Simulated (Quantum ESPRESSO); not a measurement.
# Relaxation of cell and atoms of SnS2 (part 2 of 2)

Continued. System: SnS2 (P-3m1, 3 atoms in the cell). Method: Kohn-Sham DFT of a periodic cell, LDA, PseudoDojo 0.4.1 SR LDA standard, no spin polarisation (Quantum ESPRESSO 7.5); cutoff 979.61 eV, 8×8×5 k-mesh, fermi-dirac of 0.05 eV. The structure derives from an entry of the Crystallography Open Database.

Geometry of the input (Å; fractional positions):
```
3.6390  0.0000  0.0000
-1.8195  3.1515  0.0000
0.0000  0.0000  5.8680
Sn 0.0000  0.0000  0.0000
S  0.6667  0.3333  0.7500
S  0.3333  0.6667  0.2500
```

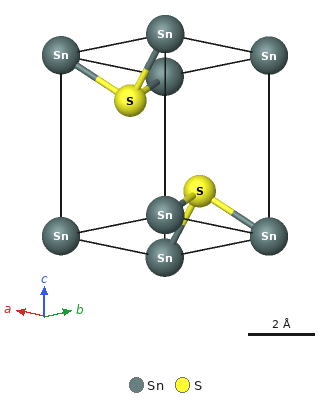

**Figure 1.** The input geometry (ball-and-stick view of the cell of the calculation, seen at an oblique angle).

The program's output, continued:
```
   -14.3742 -14.3070 -14.2807 -14.2519 -14.2496  -6.4915  -5.0528   1.0488
     3.0676   4.6265   4.7693   5.6540   6.2236   8.9504  11.3879  12.5246
    12.7116  13.5728  15.4364  16.4450

          k = 0.0000 0.4330-0.1240 (  4684 PWs)   bands (ev):

   -14.4050 -14.2982 -14.2936 -14.2328 -14.2306  -5.8407  -4.6275   0.0571
     2.0838   3.8620   4.1809   6.1666   6.2317   8.3473  11.0170  12.4269
    12.7449  13.0461  16.4493  17.8451

          k = 0.0000 0.4330-0.2481 (  4693 PWs)   bands (ev):

   -14.4051 -14.2982 -14.2936 -14.2328 -14.2305  -5.7570  -4.7360  -0.0256
     2.0156   4.2782   4.4384   5.8906   6.0290   8.2723  11.0940  12.1547
    13.0917  13.1640  16.9034  17.6173

          k =-0.1250 0.3608-0.1240 (  4690 PWs)   bands (ev):

   -14.3847 -14.3099 -14.2830 -14.2535 -14.2304  -6.1121  -4.6652   0.4056
     2.4542   3.7034   4.3629   5.6638   6.3406   9.0996  11.5461  12.5969
    12.7534  13.3459  15.0591  16.7832

          k =-0.1250 0.3608-0.2481 (  4681 PWs)   bands (ev):

   -14.3849 -14.3099 -14.2831 -14.2535 -14.2303  -6.0219  -4.8072   0.4050
     2.4965   3.9004   4.4310   5.6718   6.0610   9.0626  11.5177  12.6218
    12.9448  13.3731  15.8531  15.9889

          k =-0.1250 0.5052-0.1240 (  4690 PWs)   bands (ev):

   -14.4035 -14.3084 -14.2905 -14.2351 -14.2221  -5.3773  -4.6035  -0.4014
     2.0277   3.5486   3.9465   5.5911   5.9754   8.5679  11.6148  12.4984
    12.8840  13.2623  16.2575  17.6029

          k =-0.1250 0.5052-0.2481 (  4695 PWs)   bands (ev):

   -14.4037 -14.3084 -14.2906 -14.2351 -14.2220  -5.3109  -4.6618  -0.4617
     1.8479   3.4681   4.2092   5.7538   6.1797   8.5939  11.4142  12.3792
    12.8116  13.2726  16.2835  17.1593

     the Fermi energy is     7.2252 ev

!    total energy              =    -201.47779027 Ry
     estimated scf accuracy    <          3.5E-11 Ry
     smearing contrib. (-TS)   =      -0.00000002 Ry
     internal energy E=F+TS    =    -201.47779025 Ry

     The total energy is F=E-TS. E is the sum of the following terms:
     one-electron contribution =     -84.17277112 Ry
     hartree contribution      =      56.42425660 Ry
     xc contribution           =     -56.15658834 Ry
     ewald contribution        =    -117.57268739 Ry

     convergence has been achieved in  10 iterations

     Forces acting on atoms (cartesian axes, Ry/au):

     atom    1 type  1   force =     0.00000000    0.00000000    0.00000000
     atom    2 type  2   force =     0.00000000   -0.00000000   -0.00083335
     atom    3 type  2   force =    -0.00000000   -0.00000000    0.00083335

     Total force =     0.001179     Total SCF correction =     0.000013

     Computing stress (Cartesian axis) and pressure

          total   stress  (Ry/bohr**3)                   (kbar)     P=       -5.59
  -0.00003613  -0.00000000  -0.00000000           -5.32       -0.00       -0.00
   0.00000000  -0.00003613  -0.00000000            0.00       -5.32       -0.00
   0.00000000   0.00000000  -0.00004177            0.00        0.00       -6.14

     BFGS Geometry Optimization
     Energy error            =      5.1E-05 Ry
     Gradient error          =      8.3E-04 Ry/Bohr
     Cell gradient error     =      6.1E+00 kbar

     number of scf cycles    =   1
     number of bfgs steps    =   0

     enthalpy           new  =    -201.4777902709 Ry

     new trust radius        =       0.0044508377 bohr
     new conv_thr            =       0.0000000006 Ry

     new unit-cell volume =    452.83780 a.u.^3 (    67.10364 Ang^3 )
     density =      4.52429 g/cm^3

CELL_PARAMETERS (angstrom)
   3.635712633   0.000000000   0.000000000
  -1.817856316   3.148619501  -0.000000000
  -0.000000000  -0.000000000   5.861872107

ATOMIC_POSITIONS (crystal)
Sn               0.0000000000        0.0000000000        0.0000000000
S                0.6666666667        0.3333333333        0.7499248483
S                0.3333333333        0.6666666667        0.2500751517

     NEW-OLD atomic charge density approx. for the potential
     New effective cutoffs (rho, wfc):  288.42   72.14

     Self-consistent Calculation

[... 69 further cycles ...]
     iteration #  3     ecut=    72.00 Ry     beta= 0.50
     Davidson diagonalization with overlap
     ethr =  7.69E-05,  avg # of iterations =  2.0

     total energy              =    -201.47787068 Ry
     estimated scf accuracy    <       0.00304907 Ry

     iteration #  4     ecut=    72.00 Ry     beta= 0.50
     Davidson diagonalization with overlap
     ethr =  1.17E-05,  avg # of iterations =  1.4

     total energy              =    -201.47817813 Ry
     estimated scf accuracy    <       0.00030737 Ry

     iteration #  5     ecut=    72.00 Ry     beta= 0.50
     Davidson diagonalization with overlap
     ethr =  1.18E-06,  avg # of iterations =  3.3

     total energy              =    -201.47819563 Ry
     estimated scf accuracy    <       0.00001007 Ry

     iteration #  6     ecut=    72.00 Ry     beta= 0.50
     Davidson diagonalization with overlap
     ethr =  3.87E-08,  avg # of iterations =  3.1

     total energy              =    -201.47819991 Ry
     estimated scf accuracy    <       0.00000038 Ry

     iteration #  7     ecut=    72.00 Ry     beta= 0.50
     Davidson diagonalization with overlap
     ethr =  1.48E-09,  avg # of iterations =  3.3

     total energy              =    -201.47820001 Ry
     estimated scf accuracy    <       0.00000010 Ry

     iteration #  8     ecut=    72.00 Ry     beta= 0.50
     Davidson diagonalization with overlap
     ethr =  3.93E-10,  avg # of iterations =  2.1

     total energy              =    -201.47820004 Ry
     estimated scf accuracy    <       0.00000002 Ry

     iteration #  9     ecut=    72.00 Ry     beta= 0.50
     Davidson diagonalization with overlap
     ethr =  9.01E-11,  avg # of iterations =  1.4

     total energy              =    -201.47820004 Ry
     estimated scf accuracy    <          1.3E-09 Ry

     iteration # 10     ecut=    72.00 Ry     beta= 0.50
     Davidson diagonalization with overlap
     ethr =  4.91E-12,  avg # of iterations =  2.4

     total energy              =    -201.47820004 Ry
     estimated scf accuracy    <          5.3E-11 Ry

     iteration # 11     ecut=    72.00 Ry     beta= 0.50
     Davidson diagonalization with overlap
     ethr =  2.03E-13,  avg # of iterations =  3.6

     total energy              =    -201.47820004 Ry
     estimated scf accuracy    <          6.9E-12 Ry

     iteration # 12     ecut=    72.00 Ry     beta= 0.50
     Davidson diagonalization with overlap
     ethr =  1.00E-13,  avg # of iterations =  1.0

     End of self-consistent calculation

          k = 0.0000 0.0000 0.0000 (  4565 PWs)   bands (ev):

   -13.8793 -13.8793 -13.8266 -13.7996 -13.7996  -6.9480  -4.6901   1.0932
     6.3708   6.3708   6.6057   6.6057   7.2268   8.7494  10.4754  12.3453
    12.3453  16.0343  16.5170  16.5170

          k =-0.0000-0.0000 0.1279 (  4547 PWs)   bands (ev):

   -13.8793 -13.8793 -13.8265 -13.7996 -13.7996  -6.8739  -4.8710   1.4848
     6.3104   6.3104   6.3329   6.6931   6.6931   9.3911  10.5179  12.2107
    12.2107  15.9129  16.1815  16.1815

          k =-0.0000-0.0000 0.2559 (  4523 PWs)   bands (ev):

   -13.8793 -13.8793 -13.8263 -13.7996 -13.7996  -6.7277  -5.1741   2.3032
     5.1153   6.2502   6.2502   6.7983   6.7983  10.0231  10.5723  12.0091
    12.0091  15.4867  15.8044  15.8044

          k = 0.0000 0.1445 0.0000 (  4558 PWs)   bands (ev):

   -13.8895 -13.8694 -13.8192 -13.8062 -13.7990  -6.7678  -4.5672   1.1590
     4.9674   5.7865   5.9604   6.8760   7.2065   9.6320  11.1934  12.0651
    12.6298  15.2445  16.0066  16.6363

          k = 0.0000 0.1445 0.1279 (  4531 PWs)   bands (ev):

   -13.8895 -13.8694 -13.8191 -13.8062 -13.7990  -6.6941  -4.7403   1.4777
     5.0429   5.8992   5.9481   6.6320   6.7185   9.6672  11.3085  12.2426
    12.7454  15.1687  15.7164  16.1918

          k = 0.0000 0.1445 0.2559 (  4520 PWs)   bands (ev):

   -13.8896 -13.8694 -13.8189 -13.8063 -13.7991  -6.5494  -5.0328   2.1203
     5.1039   5.4110   5.9460   6.2447   6.6809   9.7977  11.3919  12.5598
    12.5616  14.7693  15.5430  16.0584

          k = 0.0000 0.2890 0.0000 (  4518 PWs)   bands (ev):

   -13.9181 -13.8504 -13.8240 -13.7955 -13.7924  -6.2471  -4.2791   1.1142
     3.3860   4.7266   5.0642   6.9115   6.9265   9.5404  11.5417  12.9884
    13.1781  14.0105  15.5303  17.1079

          k = 0.0000 0.2890 0.1279 (  4534 PWs)   bands (ev):

   -13.9182 -13.8504 -13.8241 -13.7954 -13.7924  -6.1755  -4.4218   1.1241
     3.8542   4.7186   5.1670   6.4634   6.7136   9.0638  11.8099  13.3332
    13.7686  14.4097  15.4947  16.6210

          k = 0.0000 0.2890 0.2559 (  4544 PWs)   bands (ev):

   -13.9184 -13.8505 -13.8241 -13.7952 -13.7925  -6.0370  -4.6738   1.3514
     3.8966   5.1590   5.2826   5.7694   6.5289   8.9911  12.0607  13.4283
    13.5457  14.3772  15.7654  16.7998

          k = 0.0000 0.4334 0.0000 (  4544 PWs)   bands (ev):

   -13.9494 -13.8417 -13.8370 -13.7754 -13.7739  -5.4852  -4.0970   0.4384
     2.8189   3.9982   4.5443   6.2672   6.8244   8.9029  11.4568  12.9181
    12.9520  14.4050  16.6570  17.8339

          k = 0.0000 0.4334 0.1279 (  4542 PWs)   bands (ev):

   -13.9495 -13.8417 -13.8371 -13.7754 -13.7738  -5.4229  -4.1732   0.2719
     2.9609   4.3609   4.6312   6.1212   6.6269   8.4872  11.5469  13.3466
    13.5191  14.4154  16.3900  17.3163

          k = 0.0000 0.4334 0.2559 (  4525 PWs)   bands (ev):

   -13.9498 -13.8418 -13.8372 -13.7754 -13.7736  -5.3040  -4.3298   0.2661
     2.6145   4.7647   5.2074   5.9390   6.3682   8.3858  11.8024  13.1423
    13.7190  13.8217  17.0815  17.7208

          k =-0.0000-0.5779-0.0000 (  4534 PWs)   bands (ev):

   -13.9626 -13.8421 -13.8406 -13.7657 -13.7649  -4.9283  -4.2217   0.0168
     2.6009   4.0583   4.3582   5.7687   6.7778   8.7000  11.3054  12.6582
    12.8753  14.7159  17.3986  18.2671

          k =-0.0000-0.5779 0.1279 (  4542 PWs)   bands (ev):

   -13.9628 -13.8422 -13.8406 -13.7657 -13.7648  -4.8831  -4.2481  -0.0716
     2.3479   4.3793   4.4305   6.1407   6.6046   8.4198  11.3414  13.0942
    13.2092  13.7867  17.1688  18.6209

          k =-0.0000-0.5779 0.2559 (  4528 PWs)   bands (ev):

   -13.9631 -13.8423 -13.8407 -13.7657 -13.7645  -4.7957  -4.3056  -0.1976
     2.0134   4.5695   5.0754   6.3002   6.3158   8.3548  11.5288  12.4936
    13.4024  13.8233  17.2856  18.9721

          k = 0.1251 0.2167 0.0000 (  4533 PWs)   bands (ev):

   -13.9047 -13.8604 -13.8155 -13.8085 -13.7923  -6.4162  -4.3592   1.1826
     3.9915   4.3254   6.1600   6.2109   7.1219   9.8951  12.1047  12.1131
    13.0896  14.4519  14.9211  17.0852

          k = 0.1251 0.2167 0.1279 (  4528 PWs)   bands (ev):

   -13.9048 -13.8604 -13.8156 -13.8084 -13.7923  -6.3446  -4.5144   1.3827
     4.0605   4.4728   5.8203   6.2335   6.9606   9.7967  12.0415  12.3740
    13.2478  14.1891  15.5325  16.2819

          k = 0.1251 0.2167 0.2559 (  4541 PWs)   bands (ev):

   -13.9049 -13.8604 -13.8157 -13.8082 -13.7922  -6.2034  -4.7812   1.7106
     4.1914   4.8262   5.4601   6.0587   6.5349   9.7247  11.9155  12.9660
    13.3452  14.0966  15.4889  16.5324

          k = 0.1251 0.3612 0.0000 (  4536 PWs)   bands (ev):

   -13.9289 -13.8534 -13.8263 -13.7967 -13.7734  -5.7634  -4.1061   0.7504
     3.1055   3.7143   5.0340   6.0576   6.7321   9.3870  12.3596  12.8714
    13.6025  13.8708  15.0121  17.7691

          k = 0.1251 0.3612 0.1279 (  4543 PWs)   bands (ev):

   -13.9291 -13.8535 -13.8264 -13.7966 -13.7733  -5.6970  -4.2140   0.6817
     3.3873   3.7714   5.1965   5.5972   6.8184   9.2052  12.3242  12.8797
    14.0755  14.3483  14.9563  17.2086

          k = 0.1251 0.3612 0.2559 (  4536 PWs)   bands (ev):

   -13.9293 -13.8535 -13.8265 -13.7966 -13.7731  -5.5682  -4.4145   0.7467
     3.1551   4.1444   5.1609   5.7756   6.5832   9.2186  12.4360  12.9361
    13.6455  14.3776  15.6489  16.5326

          k = 0.1251 0.5057 0.0000 (  4538 PWs)   bands (ev):

   -13.9479 -13.8520 -13.8339 -13.7779 -13.7651  -5.0067  -4.1198   0.0418
     2.7839   3.8893   4.2409   5.8242   6.1937   8.9732  12.2225  12.6239
    13.4892  14.5892  16.5188  17.8863

          k = 0.1251 0.5057 0.1279 (  4536 PWs)   bands (ev):

   -13.9481 -13.8520 -13.8340 -13.7778 -13.7650  -4.9580  -4.1565  -0.0505
     2.6937   3.7092   4.7271   5.6315   6.4497   8.9005  12.0912  12.9644
    13.6352  14.1697  16.6749  17.5920

          k = 0.1251 0.5057 0.2559 (  4537 PWs)   bands (ev):

   -13.9483 -13.8521 -13.8340 -13.7778 -13.7648  -4.8633  -4.2409  -0.0919
     2.3258   3.7874   4.7724   6.1309   6.6457   8.9001  12.1527  12.8462
    13.2863  14.0329  16.3049  17.8644

          k = 0.2502 0.4334 0.0000 (  4529 PWs)   bands (ev):

   -13.9270 -13.8694 -13.8196 -13.7963 -13.7651  -5.0701  -4.0331   0.0759
     2.9922   3.5088   4.6786   5.0893   6.1721   9.0577  13.4925  13.6481
    13.9491  14.0779  14.7040  17.4282

          k = 0.2502 0.4334 0.1279 (  4533 PWs)   bands (ev):

   -13.9272 -13.8695 -13.8196 -13.7963 -13.7650  -5.0186  -4.0882   0.0877
     2.7307   3.5931   4.4042   5.3555   6.5520   9.3622  12.5626  13.4821
    14.1903  14.3156  14.8275  17.3044

          k = 0.2502 0.4334 0.2559 (  4527 PWs)   bands (ev):

   -13.9275 -13.8696 -13.8197 -13.7963 -13.7649  -4.9178  -4.1953   0.1068
     2.5686   3.3500   4.1337   6.1712   6.7993   9.7563  12.0870  12.9214
    13.7453  14.7612  15.4983  16.6648

          k = 0.2502 0.5779 0.0000 (  4532 PWs)   bands (ev):

   -13.9221 -13.8804 -13.8159 -13.7894 -13.7693  -4.5461  -4.1907  -0.3076
     3.1614   3.5031   4.0720   5.2936   5.6124   8.8146  13.6739  13.7570
    14.0726  14.6326  15.9044  16.7066

          k = 0.2502 0.5779 0.1279 (  4526 PWs)   bands (ev):

   -13.9223 -13.8805 -13.8159 -13.7894 -13.7692  -4.5177  -4.1995  -0.2856
     2.8885   3.2021   3.9700   5.6665   6.1437   9.1902  12.9017  13.5401
    14.1911  14.2666  16.1953  16.8752

          k = 0.2502 0.5779 0.2559 (  4513 PWs)   bands (ev):

   -13.9225 -13.8807 -13.8160 -13.7895 -13.7690  -4.4642  -4.2210  -0.2491
     2.5502   2.9292   3.6744   6.4822   6.7662   9.7871  12.2404  12.5030
    13.8312  14.8598  15.9493  17.0623

          k = 0.0000 0.1445-0.1279 (  4531 PWs)   bands (ev):

   -13.8895 -13.8694 -13.8190 -13.8063 -13.7990  -6.6946  -4.7405   1.5108
     4.9380   5.7615   5.7845   6.8437   6.9399   9.9035  11.1952  12.2510
    12.3828  14.7656  15.9812  16.7502

          k = 0.0000 0.1445-0.2559 (  4520 PWs)   bands (ev):

   -13.8896 -13.8694 -13.8189 -13.8063 -13.7991  -6.5497  -5.0328   2.1583
     4.8003   5.6949   5.8443   6.1951   6.8343   9.9751  11.3257  12.3490
    12.5342  14.6343  15.4868  16.2947

          k = 0.0000 0.2890-0.1279 (  4534 PWs)   bands (ev):

   -13.9182 -13.8504 -13.8240 -13.7954 -13.7924  -6.1779  -4.4251   1.3724
     3.2290   4.6898   5.0921   6.8694   6.9352   9.7130  11.5779  12.8492
    12.8926  13.6676  15.8846  17.1903

          k = 0.0000 0.2890-0.2559 (  4544 PWs)   bands (ev):

   -13.9184 -13.8505 -13.8241 -13.7952 -13.7925  -6.0388  -4.6751   1.5227
     3.4488   5.0238   5.2227   6.1855   6.6358   9.4144  11.8772  13.0176
    13.1449  13.9617  15.9117  17.1042

          k = 0.0000 0.4334-0.1279 (  4542 PWs)   bands (ev):

   -13.9495 -13.8417 -13.8370 -13.7754 -13.7738  -5.4257  -4.1845   0.5313
     2.4504   4.2029   4.5999   6.6739   6.7005   8.8693  11.4753  12.9187
    13.1274  13.4348  16.9619  18.7663

          k = 0.0000 0.4334-0.2559 (  4525 PWs)   bands (ev):

   -13.9498 -13.8417 -13.8372 -13.7754 -13.7736  -5.3057  -4.3364   0.4175
     2.3604   4.7399   4.8880   6.3839   6.4167   8.7953  11.5427  12.5950
    13.5791  13.6552  17.4766  18.2841

          k =-0.1251 0.3612-0.1279 (  4543 PWs)   bands (ev):

   -13.9290 -13.8535 -13.8263 -13.7966 -13.7733  -5.6988  -4.2188   0.8622
     2.8029   4.1473   4.7385   6.0986   6.8823   9.5936  12.0097  13.0140
    13.1906  13.7808  15.4963  17.3589

          k =-0.1251 0.3612-0.2559 (  4536 PWs)   bands (ev):

   -13.9293 -13.8535 -13.8264 -13.7966 -13.7731  -5.5694  -4.4170   0.8568
     2.8604   4.3753   4.8187   6.0548   6.6253   9.5564  11.9624  13.0510
    13.4677  13.8027  16.3860  16.4951

          k =-0.1251 0.5057-0.1279 (  4536 PWs)   bands (ev):

   -13.9480 -13.8520 -13.8339 -13.7778 -13.7650  -4.9579  -4.1649   0.0531
     2.4254   3.9454   4.3736   5.9841   6.4445   9.0605  12.0506  12.8829
    13.4272  13.7426  16.7738  18.3870

          k =-0.1251 0.5057-0.2559 (  4537 PWs)   bands (ev):

   -13.9483 -13.8521 -13.8340 -13.7778 -13.7648  -4.8627  -4.2467  -0.0276
     2.1905   3.8760   4.6483   6.1690   6.7294   9.1166  11.8315  12.7967
    13.3469  13.7739  16.7951  17.6919

     the Fermi energy is     7.7746 ev

!    total energy              =    -201.47820004 Ry
     estimated scf accuracy    <          3.1E-13 Ry
     smearing contrib. (-TS)   =      -0.00000006 Ry
     internal energy E=F+TS    =    -201.47819998 Ry

     The total energy is F=E-TS. E is the sum of the following terms:
     one-electron contribution =     -77.26103211 Ry
     hartree contribution      =      53.40059270 Ry
     xc contribution           =     -56.17331470 Ry
     ewald contribution        =    -121.44444587 Ry

     convergence has been achieved in  12 iterations

     Forces acting on atoms (cartesian axes, Ry/au):

     atom    1 type  1   force =     0.00000000    0.00000000    0.00000000
     atom    2 type  2   force =    -0.00000000    0.00000000    0.00006341
     atom    3 type  2   force =     0.00000000    0.00000000   -0.00006341

     Total force =     0.000090     Total SCF correction =     0.000000

     Computing stress (Cartesian axis) and pressure

          total   stress  (Ry/bohr**3)                   (kbar)     P=       -0.26
  -0.00000189   0.00000000  -0.00000000           -0.28        0.00       -0.00
   0.00000000  -0.00000189   0.00000000            0.00       -0.28        0.00
  -0.00000000   0.00000000  -0.00000142           -0.00        0.00       -0.21

=------------------------------------------------------------------------------=
   JOB DONE.
=------------------------------------------------------------------------------=
```

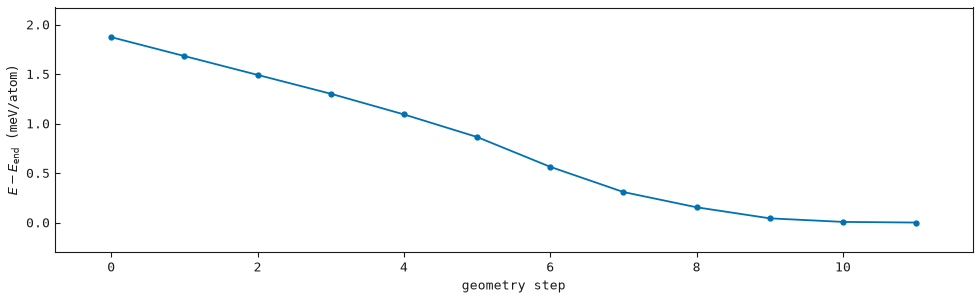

**Figure 2.** Progress of the relaxation, step by step (steps are counted from 0).

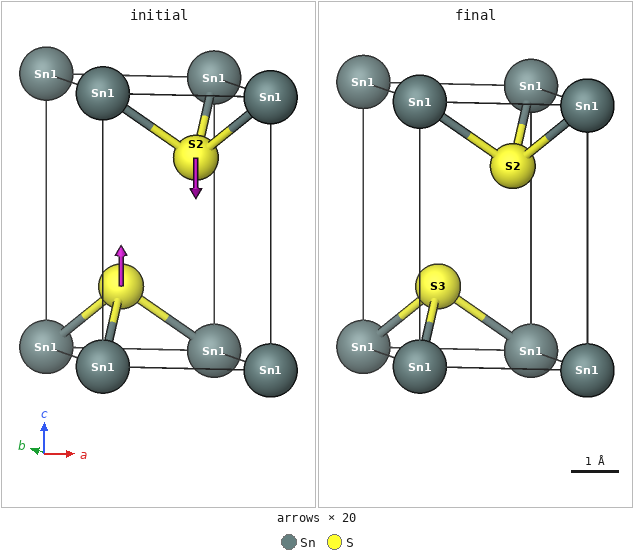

**Figure 3.** Before (left) and after (right) the relaxation, at one scale (ball-and-stick view of the cell of the calculation, seen slightly off an axis). The pink arrows give the displacements (without the part carried along by the change of the cell), magnified 20 times. Over 11 geometry steps the energy falls by 1.9 meV per atom. The largest force component goes from 0.021 to 0.0016 eV/Å. The largest moves relative to the cell, 0.045 Å, are those of S2 and S3. Sn stays in place. The volume changes by −3.2 %, with a = b 3.639 → 3.635 Å (−0.1 %), c 5.868 → 5.689 Å (−3.0 %). The space group stays P-3m1 (No. 164). (Atoms are counted from 1 in the order of the input.)

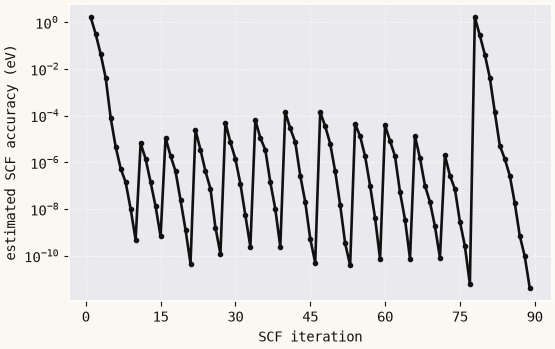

**Figure 4.** Convergence of the self-consistent field: estimated SCF accuracy against the iteration. The field takes 89 iterations in all.

Cost: the LDA cell relaxation behind this (3 atoms in its input) took 7.5 min of wall time on one thread of Arm Neoverse V2. The command was `OMP_NUM_THREADS=1 pw.x -in pw.in > pw.out`. The host was shared, so the time is rough.
